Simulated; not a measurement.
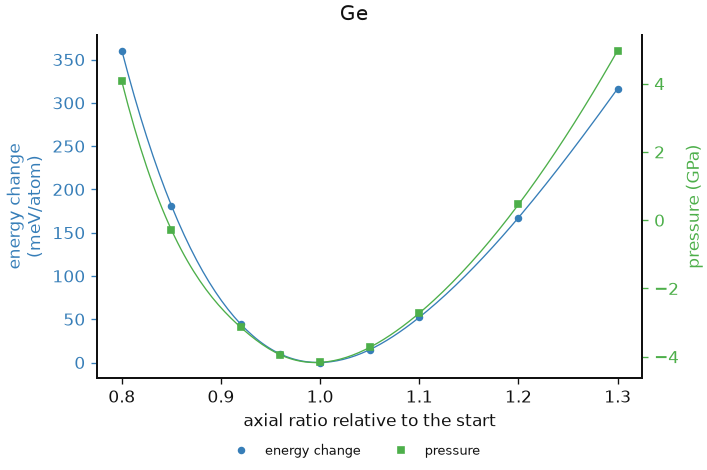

The plot gives the computed energy change and pressure against relative axial ratio for Ge, space group Cmmm (No. 65).

Structure:
```
CELL_PARAMETERS angstrom
1.39715 -2.60052 0.00000
1.39715 2.60052 0.00000
0.00000 0.00000 2.69823
ATOMIC_POSITIONS crystal
Ge 0.50000 0.50000 0.00000
```

Method: deformation of a crystal at fixed volume, lengths along the axis scaled against those across it, fractional coordinates fixed, by plane-wave density functional theory with PAW datasets, free energies less that of the undisturbed cell, pressure positive in compression; scalar-relativistic. Level: PBEsol, no spin polarisation.

wave cutoff 420 eV; k mesh 22×22×20; occupations Gaussian; smearing width 0.15 eV; k shift (0, 0, 0) (mesh steps); start as given; path axial; axis direction (0, 0, 1) (Cartesian unit vector).

Where is the energy change lowest, and are there other minima?

Answer. The lowest computed point is at relative axial ratio 1.00 (0 meV/atom), and no other minimum shows.

What does the pressure do across the range?

Answer. It goes from 4.065 GPa at relative axial ratio 0.80 to 4.971 GPa at 1.30, not monotonically, with a low of −4.165 GPa at 1.00, and changes sign near 0.85 and 1.19.

Note: reference crystal is not relaxed; the atomic fractions, and in a volume scan the shape, are frozen while scaling, which makes layered, chain and framework solids too stiff.

Cost: 9 of the runs behind this (PBEsol single point) took 17 to 27 s of wall time each (median 18 s), on one thread of Arm Neoverse V1. Launch command: `dft run input.yaml --threads 1 --pin off --max-ram 2560MiB --backend cpu --events-out ev --progress --plain --runs-dir out`. The hosts were shared, and the program was a development build.
